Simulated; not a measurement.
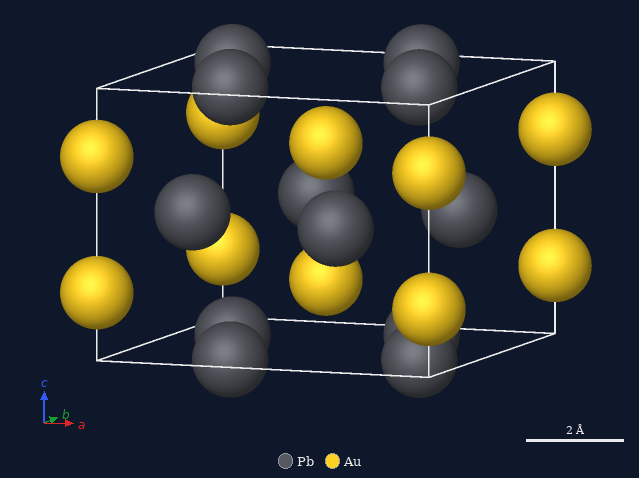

A spheres-only rendering, viewed slightly off an axis. The parallelepiped is the conventional unit cell.

Cell parameters: a = 7.327 Å, b = 7.327 Å, c = 5.666 Å, α = 90.00°, β = 90.00°, γ = 90.00°.

The composition is Pb$_{2}$Au.

### Identify the Bravais lattice.

Body-centred tetragonal.

### What is the Hermann-Mauguin symbol of the space group?

I4/mcm (No. 140), with Pb on 8h and Au on 4a.

Provenance: a structure as deposited in the Crystallography Open Database. What is shown is the relaxed result from DFT PBEsol, scalar-relativistic, plane waves, PAW.

The PBEsol cell relaxation behind this (6 atoms in its input) took 2.9 min of wall time on one thread of Arm Neoverse V1, with a peak memory of 0.64 GiB. The host was shared, so the time is rough. The program was a development build.
